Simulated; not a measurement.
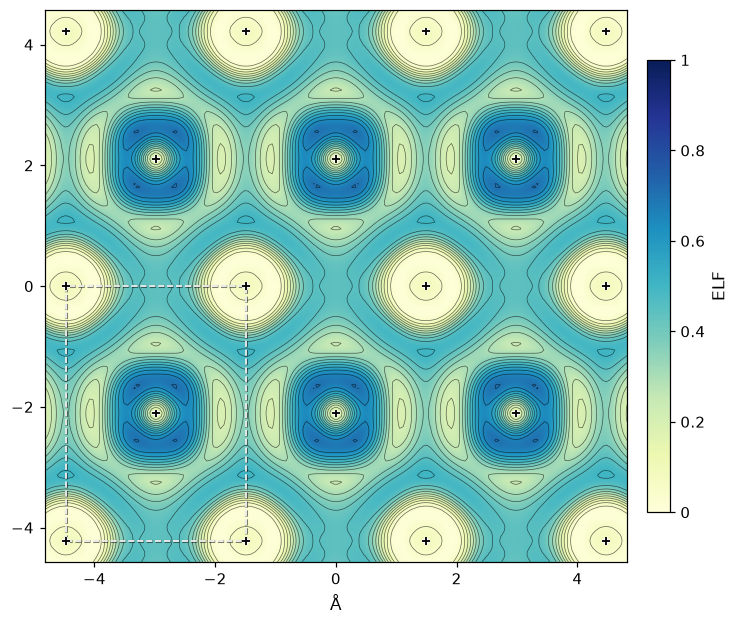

The ELF on a plane through atoms (crosses mark nuclei in the plane).

Method: DFT r2SCAN, scalar-relativistic, plane waves, PAW.

Candidates:
A. Ge, a = 4.00 Å, b = 4.00 Å, c = 6.60 Å, α = 90.00°, β = 90.00°, γ = 120.00°. Space group P6₃/mmc; a cell that goes back to a database of computed crystals (as listed there, or changed since), not necessarily the ambient phase.
B. NbN, a = 4.41 Å, b = 4.41 Å, c = 4.41 Å, α = 90.00°, β = 90.00°, γ = 90.00°. Space group Fm-3m.
C. AlRu, a = 2.98 Å, b = 2.98 Å, c = 2.98 Å, α = 90.00°, β = 90.00°, γ = 90.00°. Space group Pm-3m; computed without spin polarisation.

Which system is this?

Answer. Candidate C: AlRu on the (011̄) plane of the conventional cell, which holds Al and Ru. Al–Ru (2.58 Å): the ELF is about 0.35 at the midpoint.

Cost: 3 timed runs behind this (inputs of 2 to 4 atoms) took 25 to 56 s of wall time each, on one thread of Arm Neoverse V1 or Intel Xeon 6975P-C (Granite Rapids). The hosts were shared, so the times are rough. The program was a development build.
